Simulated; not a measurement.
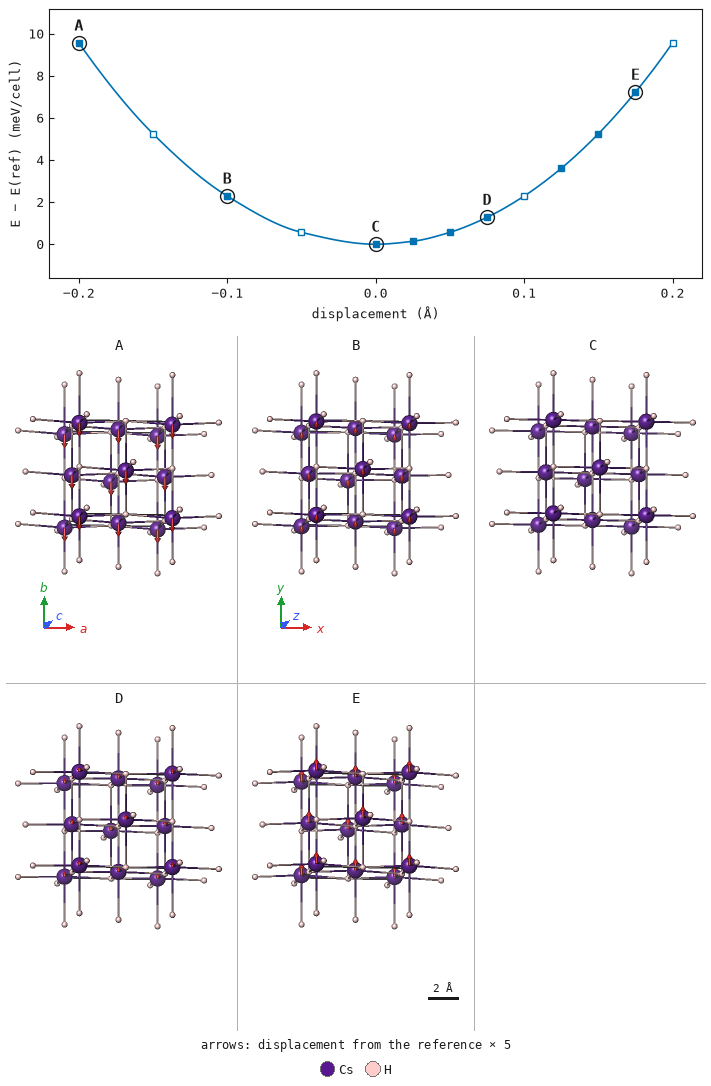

A scan of solid CsH (Fm-3m): the whole Cs sublattice is shifted rigidly, along Cartesian [0 1 0], all else fixed. The lettered frames are marked on the plot. Hollow markers are points alike by symmetry, not computed again. The picture is a ball-and-stick view of the conventional cell (4 times the calculation's cell), seen along the c axis, with a slight tilt. Red arrows: displacements from the reference. Lengths and directions refer to the drawn axes.

All numbers below come from DFT LDA, scalar-relativistic, plane waves, PAW. Settings: plane-wave cutoff 420 eV; k-point mesh 8 × 8 × 8; occupations gaussian; smearing width 0.05 eV; no spin polarisation. Energies (free energies at the smearing named) are counted from the cell as listed in its source, which wasn't relaxed.

### Describe the profile.

The lowest computed point lies at the displacement 0.00 Å (0.0 meV/cell). The curvature at zero is about 0.45 eV/Å² per cell. The well is symmetric. At the highest point the shortest interatomic distance is 2.99 Å, against 3.19 Å in the reference. The distortion takes the space group from Fm-3m to I4mm.

Timing: 9 of the runs behind this (LDA single point; inputs of 2 atoms) needed 1.5 to 4.6 s of wall time each (median 3.2 s), on one thread of Arm Neoverse V1. Launch command: `dft run input.yaml --threads 1 --pin off --max-ram 2560MiB --backend cpu --events-out ev --progress --plain --runs-dir out`. The hosts were shared, so the times are rough. The program was a development build.
